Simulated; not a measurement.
**MnH2O2: density, localisation and related maps**

```cif
data_structure
_symmetry_space_group_name_H-M 'P 1'
_symmetry_Int_Tables_number 1
_cell_length_a 3.2500
_cell_length_b 3.2500
_cell_length_c 4.4800
_cell_angle_alpha 90.000
_cell_angle_beta 90.000
_cell_angle_gamma 120.000
_cell_volume 40.98
loop_
_atom_site_label
_atom_site_type_symbol
_atom_site_fract_x
_atom_site_fract_y
_atom_site_fract_z
_atom_site_occupancy
Mn1 Mn 0.00000 0.00000 0.00000 1
O1 O 0.66667 0.33333 0.77400 1
O2 O 0.33333 0.66667 0.22600 1
H1 H 0.66667 0.33333 0.55400 1
H2 H 0.33333 0.66667 0.44600 1
```

Space group P-3m1; not relaxed (largest force 0.9 eV/Å); computed pressure about 6 GPa in this cell; spin-polarised.

Level of theory: Kohn-Sham DFT of a periodic cell, PBEsol, built-in PAW.

In a PAW calculation such maps are meaningful between the atoms, not at the nuclei.

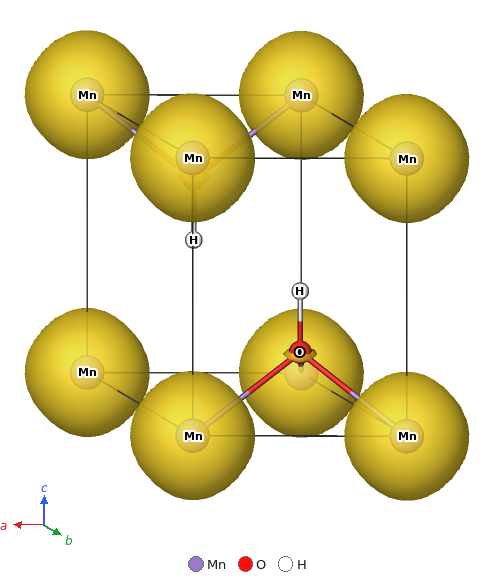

Figure 1. Isosurface of the magnetisation density (up minus down) at +0.2 e/Å³ (yellow), seen at an oblique angle. Sticks mark near contacts.

**Describe the spin distribution.**

The largest spin moments sit on Mn: +4.1 μB in one cell of 5 atoms, with smaller moments on other sites: O (up to +0.05 μB): parallel main moments, as they must be, since the calculation's own cell holds one magnetic site. The cell of the calculation (5 atoms) carries 5.0 μB of net spin moment.

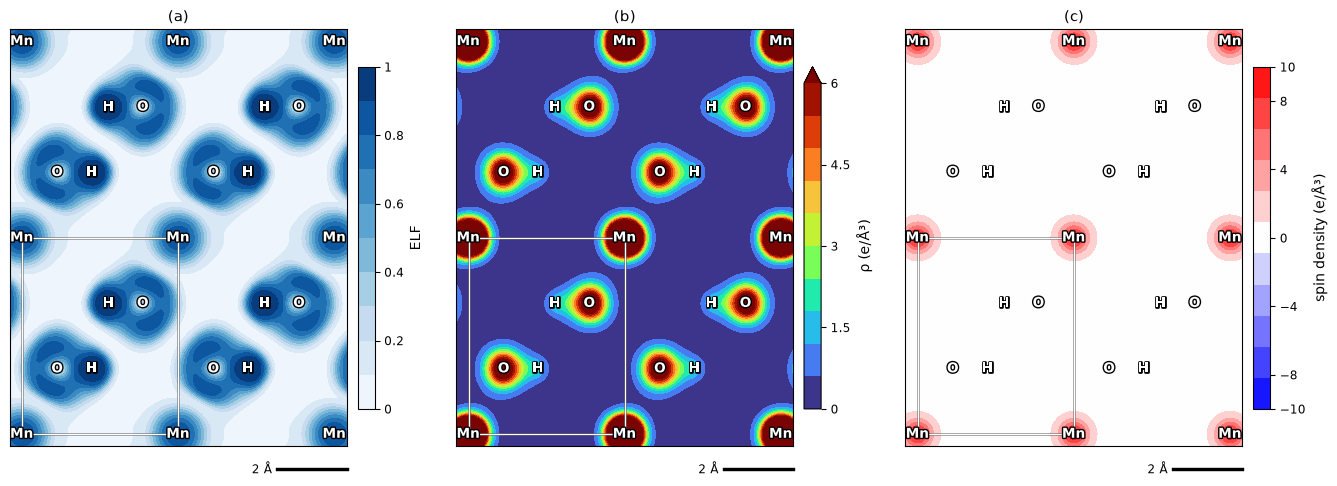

Figure 2. (a) ELF; (b) valence electron density; (c) magnetisation density (up minus down) on the (110) plane of the conventional cell.

**What do the fields say about this system?**

The section cuts through Mn, O and H sites.
O–H (0.99 Å): ρ is about 3.6 e/Å³ halfway; the ELF climbs to about 1 towards the hydrogen, as it does in any bond to H (a covalent bond by its length).
Mn–O (2.13 Å): ρ is about 0.44 e/Å³ halfway; the ELF peaks at about 0.85 in the valence shell of O, 0.6 Å from its nucleus, and is about 0.15 at the midpoint (no localised pair shows between them).
Between the atoms the lowest density in this plane is 0.02 e/Å³.
The features right at Mn lie inside the PAW spheres, where the map follows smoothed inner orbitals and isn't to be read closely.

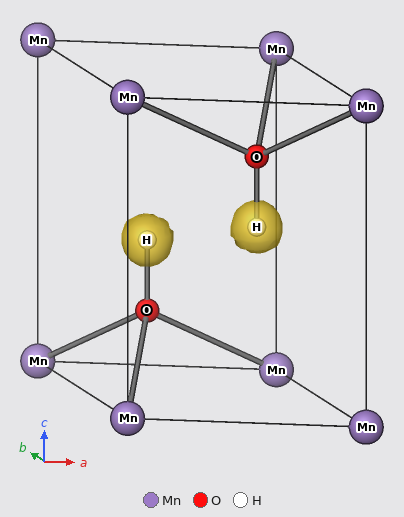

Figure 3. Isosurface of the electron localisation function at 0.9 (yellow), seen slightly off an axis. Only the valence region is drawn (cores and ρ < 0.01 e/Å³ removed). Sticks mark near contacts.

**What do the ELF domains correspond to?**

At this value the surface marks out two regions around hydrogen nuclei, counted in one cell of 5 atoms. Any copies at cell faces, edges or corners count once.

Timing: a run of the PBEsol band structure behind this (5 atoms in its input) needed 15 s of wall time on one thread of Intel Xeon at 2.3 GHz, with a peak memory of 0.41 GiB. Command: `dft run input.yaml --threads 1 --pin off --max-ram 3584MiB --backend cpu --events-out ev --progress --plain --runs-dir out`. The host was shared, so the time is rough. The program was a development build.
